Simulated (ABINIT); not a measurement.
**G0W0 calculation of Bi$_{2}$Te$_{3}$ (part 3 of 3)**

The same run, continued: Bi$_{2}$Te$_{3}$ (R-3m, 5 atoms in the cell); Kohn-Sham DFT of a periodic cell, LDA, HGH LDA, G0W0, no spin polarisation (ABINIT 10.8.3); cutoff 299.33 eV, 4×4×4 k-mesh, fixed occupations. The structure derives from an entry of the Crystallography Open Database.

Geometry of the input (Å; fractional positions):
```
2.1930  1.2661  10.1657
-2.1930  1.2661  10.1657
0.0000  -2.5323  10.1657
Bi 0.6000  0.6000  0.6000
Bi 0.4000  0.4000  0.4000
Te 0.7905  0.7905  0.7905
Te 0.2095  0.2095  0.2095
Te 0.0000  0.0000  0.0000
```

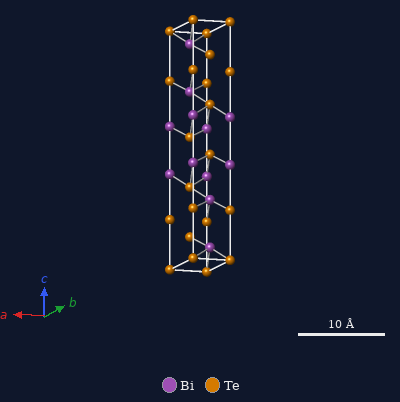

The structure as given in the input (ball-and-stick view of the cell 3 times as large as that of the calculation, set on its symmetry axes, seen at an oblique angle).

Output, continued:
```
--- !ResultsGS
iteration_state: {dtset: 2, }
comment   : Summary of ground state results
lattice_vectors:
- [  4.1441694,   2.3926373,  19.2103259, ]
- [ -4.1441694,   2.3926373,  19.2103259, ]
- [  0.0000000,  -4.7852746,  19.2103259, ]
lattice_lengths: [  19.79736,   19.79736,   19.79736, ]
lattice_angles: [ 24.166,  24.166,  24.166, ] # degrees, (23, 13, 12)
lattice_volume:   1.1428793E+03
convergence: {deltae:  0.000E+00, res2:  0.000E+00, residm:  9.974E-13, diffor:  0.000E+00, }
etotal    :  -3.59916466E+01
entropy   :   0.00000000E+00
fermie    :   3.92031590E-02
cartesian_stress_tensor: null
pressure_GPa: null
xred      :
- [  6.0000E-01,   6.0000E-01,   6.0000E-01, Bi]
- [  4.0000E-01,   4.0000E-01,   4.0000E-01, Bi]
- [  7.9050E-01,   7.9050E-01,   7.9050E-01, Te]
- [  2.0950E-01,   2.0950E-01,   2.0950E-01, Te]
- [  0.0000E+00,   0.0000E+00,   0.0000E+00, Te]
cartesian_forces: null
force_length_stats: {min: null, max: null, mean: null, }
...

 Integrated electronic density in atomic spheres:
 ------------------------------------------------
 Atom  Sphere_radius  Integrated_density
    1        2.00000          1.41395529
    2        2.00000          1.41395529
    3        2.00000          2.12386288
    4        2.00000          2.12386288
    5        2.00000          2.15892317
================================================================================

 ----iterations are completed or convergence reached----

 Mean square residual over all n,k,spin=   45.838E-14; max=  99.738E-14
 reduced coordinates (array xred) for    5 atoms
       0.600000000000      0.600000000000      0.600000000000
       0.400000000000      0.400000000000      0.400000000000
       0.790500000000      0.790500000000      0.790500000000
       0.209500000000      0.209500000000      0.209500000000
       0.000000000000      0.000000000000      0.000000000000

 cartesian coordinates (angstrom) at end:
    1     -0.00000000000000    -0.00000000062858    18.29819998697612
    2     -0.00000000000000    -0.00000000041905    12.19879999131741
    3      0.00000000000000    -0.00000000082815    24.10787848284103
    4     -0.00000000000000    -0.00000000021948     6.38912149545249
    5      0.00000000000000     0.00000000000000     0.00000000000000
 length scales= 19.797360264800 19.797360264800 19.797360264800 bohr
              = 10.476311881061 10.476311881061 10.476311881061 angstroms
 Eigenvalues (hartree) for nkpt=  13  k points:
 kpt#   1, nband=144, wtk=  0.01563, kpt=  0.0000  0.0000  0.0000 (reduced coord)
  -0.45228   -0.42611   -0.38140   -0.29140   -0.27458   -0.04703   -0.03774   -0.02384
  -0.02384   -0.02377   -0.02377    0.00769    0.00769    0.03920    0.04725    0.06103
   0.06103    0.11220    0.11633    0.11633    0.21957    0.23711    0.26137    0.26137
   0.27306    0.27386    0.27386    0.30488    0.30488    0.33721    0.35009    0.35536
   0.39295    0.40828    0.40828    0.42793    0.42793    0.46608    0.46608    0.48281
   0.49662    0.49662    0.54105    0.63770    0.64696    0.67989    0.69579    0.69579
   0.71446    0.71446    0.73261    0.78243    0.78243    0.79482    0.79482    0.84370
   0.84417    0.84535    0.84535    0.84671    0.87654    0.88617    0.88617    0.89301
   0.89301    0.91878    0.91878    0.92328    0.92328    0.92688    0.92918    0.92918
   0.96460    0.96477    0.98540    1.05713    1.06712    1.06712    1.06751    1.07198
   1.07198    1.07202    1.07561    1.07896    1.08274    1.08274    1.08711    1.08711
   1.11200    1.11200    1.11770    1.12322    1.12322    1.15648    1.15648    1.15964
   1.17425    1.17425    1.18181    1.24390    1.24465    1.26051    1.26245    1.28650
   1.28650    1.28702    1.28702    1.29316    1.30165    1.30165    1.30325    1.30325
   1.30827    1.31003    1.31003    1.32090    1.32090    1.33091    1.34149    1.34206
   1.34234    1.34234    1.34649    1.34649    1.39482    1.41062    1.41062    1.44129
   1.44129    1.44765    1.45726    1.46890    1.46890    1.47862    1.48041    1.48041
   1.48638    1.48638    1.49352    1.49352    1.50730    1.55344    1.55443    1.58824
 prteigrs : prtvol=0 or 1, do not print more k-points.

================================================================================
== DATASET  3 ==================================================================

--- !DatasetInfo
iteration_state: {dtset: 3, }
dimensions: {natom: 5, nkpt: 13, mband: 132, nsppol: 1, nspinor: 1, nspden: 1, mpw: 2008, }
cutoff_energies: {ecut:  11.0, pawecutdg:  -1.0, }
electrons: {nelect:   2.80000000E+01, charge:   0.00000000E+00, occopt:   1.00000000E+00, tsmear:   1.00000000E-02, }
meta: {optdriver: 3, gwcalctyp: 0, }
...

 mkfilename : getwfk/=0, take file _WFK from output of DATASET   2.

 Exchange-correlation functional for the present dataset will be:
  LDA: Perdew-Wang 92 LSD fit to Ceperley-Alder data - ixc=7
  J.P.Perdew and Y.Wang, PRB 45, 13244 (1992)

 SCREENING: Calculation of the susceptibility and dielectric matrices

 Based on a program developped by R.W. Godby, V. Olevano, G. Onida, and L. Reining.
 Incorporated in ABINIT by V. Olevano, G.-M. Rignanese, and M. Torrent.

 Real(R)+Recip(G) space primitive vectors, cartesian coordinates (Bohr,Bohr^-1):
 R(1)=  4.1441694  2.3926373 19.2103259  G(1)=  0.1206514  0.0696581  0.0173518
 R(2)= -4.1441694  2.3926373 19.2103259  G(2)= -0.1206514  0.0696581  0.0173518
 R(3)=  0.0000000 -4.7852746 19.2103259  G(3)=  0.0000000 -0.1393163  0.0173518
 Unit cell volume ucvol=  1.1428793E+03 bohr^3
 Angles (23,13,12)=  2.41661116E+01  2.41661116E+01  2.41661116E+01 degrees
--------------------------------------------------------------------------------

 ==== K-mesh for the wavefunctions ====
 Number of points in the irreducible wedge :    13
 Reduced coordinates and weights :

     1)     0.00000000E+00  0.00000000E+00  0.00000000E+00       0.01563
     2)     2.50000000E-01  0.00000000E+00  0.00000000E+00       0.09375
     3)     5.00000000E-01  0.00000000E+00  0.00000000E+00       0.04688
     4)     2.50000000E-01  2.50000000E-01  0.00000000E+00       0.09375
   [... 9 further points ...]

 Together with 12 symmetry operations and time-reversal symmetry
 yields    64 points in the full Brillouin Zone.

 ==== Q-mesh for the screening function ====
 Number of points in the irreducible wedge :    13
 Reduced coordinates and weights :

     1)     0.00000000E+00  0.00000000E+00  0.00000000E+00       0.01563
     2)     2.50000000E-01  0.00000000E+00  0.00000000E+00       0.09375
     3)     5.00000000E-01  0.00000000E+00  0.00000000E+00       0.04688
     4)     2.50000000E-01  2.50000000E-01  0.00000000E+00       0.09375
   [... 9 further points ...]

 Together with 12 symmetry operations and time-reversal symmetry
 yields    64 points in the full Brillouin Zone.

 setmesh: FFT mesh size selected  =    48x   48x   48
          total number of points  =       110592

 vcoul_init : cutoff-mode = AUXILIARY_FUNCTION
 q-points for optical limit:   1
     1)      0.000010    0.000020    0.000030

 Number of electrons calculated from density =   28.0000; Expected =   28.0000
 average of density, n =  0.024500
 r_s =    2.1359
 omega_plasma =   15.0985 [eV]

 calculating chi0 at frequencies [eV] :
  1    0.000000E+00    0.000000E+00
  2    0.000000E+00    1.509852E+01

--------------------------------------------------------------------------------
  q-point number  1        q = ( 0.000000, 0.000000, 0.000000) [r.l.u.]
--------------------------------------------------------------------------------
 For q-point:  0.000010 0.000020 0.000030
  dielectric constant =  60.6866
  dielectric constant without local fields =  66.9227

  Average fulfillment of the sum rule on Im[epsilon] for q-point    1 :    122.43  [%]
--------------------------------------------------------------------------------
  q-point number  2        q = ( 0.250000, 0.000000, 0.000000) [r.l.u.]
--------------------------------------------------------------------------------
  Average fulfillment of the sum rule on Im[epsilon] for q-point    2 :    121.82  [%]

--------------------------------------------------------------------------------
  q-point number  3        q = ( 0.500000, 0.000000, 0.000000) [r.l.u.]
--------------------------------------------------------------------------------
  Average fulfillment of the sum rule on Im[epsilon] for q-point    3 :    122.62  [%]

--------------------------------------------------------------------------------
  q-point number  4        q = ( 0.250000, 0.250000, 0.000000) [r.l.u.]
--------------------------------------------------------------------------------
  Average fulfillment of the sum rule on Im[epsilon] for q-point    4 :    121.84  [%]

--------------------------------------------------------------------------------
  q-point number  5        q = ( 0.500000, 0.250000, 0.000000) [r.l.u.]
--------------------------------------------------------------------------------
  Average fulfillment of the sum rule on Im[epsilon] for q-point    5 :    122.57  [%]

--------------------------------------------------------------------------------
  q-point number  6        q = (-0.250000, 0.250000, 0.000000) [r.l.u.]
--------------------------------------------------------------------------------
  Average fulfillment of the sum rule on Im[epsilon] for q-point    6 :    122.56  [%]

--------------------------------------------------------------------------------
  q-point number  7        q = ( 0.500000, 0.500000, 0.000000) [r.l.u.]
--------------------------------------------------------------------------------
  Average fulfillment of the sum rule on Im[epsilon] for q-point    7 :    122.62  [%]

--------------------------------------------------------------------------------
  q-point number  8        q = ( 0.250000, 0.250000, 0.250000) [r.l.u.]
--------------------------------------------------------------------------------
  Average fulfillment of the sum rule on Im[epsilon] for q-point    8 :    120.76  [%]

--------------------------------------------------------------------------------
  q-point number  9        q = ( 0.500000, 0.250000, 0.250000) [r.l.u.]
--------------------------------------------------------------------------------
  Average fulfillment of the sum rule on Im[epsilon] for q-point    9 :    121.89  [%]

--------------------------------------------------------------------------------
  q-point number 10        q = (-0.250000, 0.250000, 0.250000) [r.l.u.]
--------------------------------------------------------------------------------
  Average fulfillment of the sum rule on Im[epsilon] for q-point   10 :    122.62  [%]

--------------------------------------------------------------------------------
  q-point number 11        q = ( 0.500000, 0.500000, 0.250000) [r.l.u.]
--------------------------------------------------------------------------------
  Average fulfillment of the sum rule on Im[epsilon] for q-point   11 :    121.90  [%]

--------------------------------------------------------------------------------
  q-point number 12        q = (-0.250000, 0.500000, 0.250000) [r.l.u.]
--------------------------------------------------------------------------------
  Average fulfillment of the sum rule on Im[epsilon] for q-point   12 :    122.54  [%]

--------------------------------------------------------------------------------
  q-point number 13        q = ( 0.500000, 0.500000, 0.500000) [r.l.u.]
--------------------------------------------------------------------------------
  Average fulfillment of the sum rule on Im[epsilon] for q-point   13 :    121.06  [%]

================================================================================
== DATASET  4 ==================================================================

--- !DatasetInfo
iteration_state: {dtset: 4, }
dimensions: {natom: 5, nkpt: 13, mband: 132, nsppol: 1, nspinor: 1, nspden: 1, mpw: 2008, }
cutoff_energies: {ecut:  11.0, pawecutdg:  -1.0, }
electrons: {nelect:   2.80000000E+01, charge:   0.00000000E+00, occopt:   1.00000000E+00, tsmear:   1.00000000E-02, }
meta: {optdriver: 4, gwcalctyp: 0, }
...

 mkfilename : getwfk/=0, take file _WFK from output of DATASET   2.

 mkfilename : getscr/=0, take file _SCR from output of DATASET   3.

 Exchange-correlation functional for the present dataset will be:
  LDA: Perdew-Wang 92 LSD fit to Ceperley-Alder data - ixc=7
  J.P.Perdew and Y.Wang, PRB 45, 13244 (1992)

 SIGMA: Calculation of the GW corrections

 Based on a program developped by R.W. Godby, V. Olevano, G. Onida, and L. Reining.
 Incorporated in ABINIT by V. Olevano, G.-M. Rignanese, and M. Torrent.

 Real(R)+Recip(G) space primitive vectors, cartesian coordinates (Bohr,Bohr^-1):
 R(1)=  4.1441694  2.3926373 19.2103259  G(1)=  0.1206514  0.0696581  0.0173518
 R(2)= -4.1441694  2.3926373 19.2103259  G(2)= -0.1206514  0.0696581  0.0173518
 R(3)=  0.0000000 -4.7852746 19.2103259  G(3)=  0.0000000 -0.1393163  0.0173518
 Unit cell volume ucvol=  1.1428793E+03 bohr^3
 Angles (23,13,12)=  2.41661116E+01  2.41661116E+01  2.41661116E+01 degrees
--------------------------------------------------------------------------------

 ==== K-mesh for the wavefunctions ====
 Number of points in the irreducible wedge :    13
 Reduced coordinates and weights :

     1)     0.00000000E+00  0.00000000E+00  0.00000000E+00       0.01563
     2)     2.50000000E-01  0.00000000E+00  0.00000000E+00       0.09375
     3)     5.00000000E-01  0.00000000E+00  0.00000000E+00       0.04688
     4)     2.50000000E-01  2.50000000E-01  0.00000000E+00       0.09375
   [... 9 further points ...]

 Together with 12 symmetry operations and time-reversal symmetry
 yields    64 points in the full Brillouin Zone.

 ==== Q-mesh for screening function ====
 Number of points in the irreducible wedge :    13
 Reduced coordinates and weights :

     1)     0.00000000E+00  0.00000000E+00  0.00000000E+00       0.01563
     2)     2.50000000E-01  0.00000000E+00  0.00000000E+00       0.09375
     3)     5.00000000E-01  0.00000000E+00  0.00000000E+00       0.04688
     4)     2.50000000E-01  2.50000000E-01  0.00000000E+00       0.09375
   [... 9 further points ...]

 Together with 12 symmetry operations and time-reversal symmetry
 yields    64 points in the full Brillouin Zone.

 vcoul_init : cutoff-mode = AUXILIARY_FUNCTION
 q-points for optical limit:   1
     1)      0.000010    0.000020    0.000030
 setmesh: FFT mesh size selected  =    60x   60x   60
          total number of points  =       216000

 Number of electrons calculated from density =   28.0000; Expected =   28.0000
 average of density, n =  0.024500
 r_s =    2.1359
 omega_plasma =   15.0985 [eV]

 === KS Band Gaps ===
  >>>> For spin  1
   Minimum direct gap =   0.2188 [eV], located at k-point      :   0.0000  0.0000  0.0000
   Fundamental gap    =   0.2188 [eV], Top of valence bands at :   0.0000  0.0000  0.0000
                                       Bottom of conduction at :   0.0000  0.0000  0.0000
 SIGMA fundamental parameters:
 PLASMON POLE MODEL  1
 number of plane-waves for SigmaX                 1979
 number of plane-waves for SigmaC and W            359
 number of plane-waves for wavefunctions          1979
 number of bands                                   132
 number of independent spin polarizations            1
 number of spinorial components                      1
 number of k-points in IBZ                          13
 number of q-points in IBZ                          13
 number of symmetry operations                      12
 number of k-points in BZ                           64
 number of q-points in BZ                           64
 number of frequencies for dSigma/dE                 9
 frequency step for dSigma/dE [eV]                0.25
 number of omega for Sigma on real axis              0
 max omega for Sigma on real axis  [eV]           0.00
 zcut for avoiding poles [eV]                     0.10

 EPSILON^-1 parameters (SCR file):
 dimension of the eps^-1 matrix on file            359
 dimension of the eps^-1 matrix used               359
 number of plane-waves for wavefunctions          1979
 number of bands                                   132
 number of q-points in IBZ                          13
 number of frequencies                               2
 number of real frequencies                          1
 number of imag frequencies                          1

 matrix elements of self-energy operator (all in [eV])

 Perturbative Calculation

--- !SelfEnergy_ee
iteration_state: {dtset: 4, }
kpoint     : [   0.000,    0.000,    0.000, ]
spin       : 1
KS_gap     :    0.219
QP_gap     :    0.414
Delta_QP_KS:    0.195
data: !SigmaeeData |
     Band     E0 <VxcDFT>   SigX SigC(E0)      Z dSigC/dE  Sig(E)    E-E0       E
       14   1.067 -10.322 -10.906   0.295   0.760  -0.316 -10.542  -0.220   0.847
       15   1.286  -9.299  -6.588  -2.743   0.772  -0.296  -9.323  -0.025   1.261
...

== END DATASET(S) ==============================================================
================================================================================

 -outvars: echo values of variables after computation  --------
            acell      1.9797360265E+01  1.9797360265E+01  1.9797360265E+01 Bohr
           etotal1    -3.5991646582E+01
           etotal3     0.0000000000E+00
           etotal4     0.0000000000E+00
            fcart1    -6.2378642059E-19 -1.6742163474E-19 -1.1821508077E-03
                       3.6357789920E-19  1.6742163474E-19  1.1821508077E-03
                      -1.5915907553E-18  5.0186050417E-19 -4.1908151714E-03
                       1.7650631029E-18 -5.0186050417E-19  4.1908151714E-03
                       8.6736173799E-20 -0.0000000000E+00 -0.0000000000E+00
            fcart3     0.0000000000E+00  0.0000000000E+00  0.0000000000E+00
                       0.0000000000E+00  0.0000000000E+00  0.0000000000E+00
                       0.0000000000E+00  0.0000000000E+00  0.0000000000E+00
                       0.0000000000E+00  0.0000000000E+00  0.0000000000E+00
                       0.0000000000E+00  0.0000000000E+00  0.0000000000E+00
            fcart4     0.0000000000E+00  0.0000000000E+00  0.0000000000E+00
                       0.0000000000E+00  0.0000000000E+00  0.0000000000E+00
                       0.0000000000E+00  0.0000000000E+00  0.0000000000E+00
                       0.0000000000E+00  0.0000000000E+00  0.0000000000E+00
                       0.0000000000E+00  0.0000000000E+00  0.0000000000E+00
            rprim      2.0932939220E-01  1.2085638090E-01  9.7034784520E-01
                      -2.0932939220E-01  1.2085638090E-01  9.7034784520E-01
                       0.0000000000E+00 -2.4171276190E-01  9.7034784520E-01
           strten1     8.4622317195E-05  8.4622317377E-05  1.0450586137E-04
                       1.4377854628E-13  0.0000000000E+00  0.0000000000E+00
           strten3     0.0000000000E+00  0.0000000000E+00  0.0000000000E+00
                       0.0000000000E+00  0.0000000000E+00  0.0000000000E+00
           strten4     0.0000000000E+00  0.0000000000E+00  0.0000000000E+00
                       0.0000000000E+00  0.0000000000E+00  0.0000000000E+00
           xangst     -1.0164023807E-17 -6.2857914238E-10  1.8298199987E+01
                      -2.5410059518E-18 -4.1905265177E-10  1.2198799991E+01
                       1.4714455046E-17 -8.2815289667E-10  2.4107878483E+01
                      -2.7419484805E-17 -2.1947875691E-10  6.3891214955E+00
                       0.0000000000E+00  0.0000000000E+00  0.0000000000E+00
             xred      6.0000000000E-01  6.0000000000E-01  6.0000000000E-01
                       4.0000000000E-01  4.0000000000E-01  4.0000000000E-01
                       7.9050000000E-01  7.9050000000E-01  7.9050000000E-01
                       2.0950000000E-01  2.0950000000E-01  2.0950000000E-01
                       0.0000000000E+00  0.0000000000E+00  0.0000000000E+00
 Calculation completed.
```

Summary:

| quantity | value |
| --- | --- |
| outcome | converged |
| space group (tolerance 0.01 Å) | R-3m (166) |
| electrons treated | 28 |
| quasiparticle gap | 0.41 eV |
| gap on the k-point mesh | 0.22 eV |

Further notes kept with the run: Slow version without MPI-IO support. Processors send data to master. Points of doubt noted for this run: cutoff too low for stress. Spin–orbit coupling is left out, which matters for Bi.

Hardware used: 4 MPI ranks of Intel Xeon 6975P-C (Granite Rapids). The host was shared with other jobs.
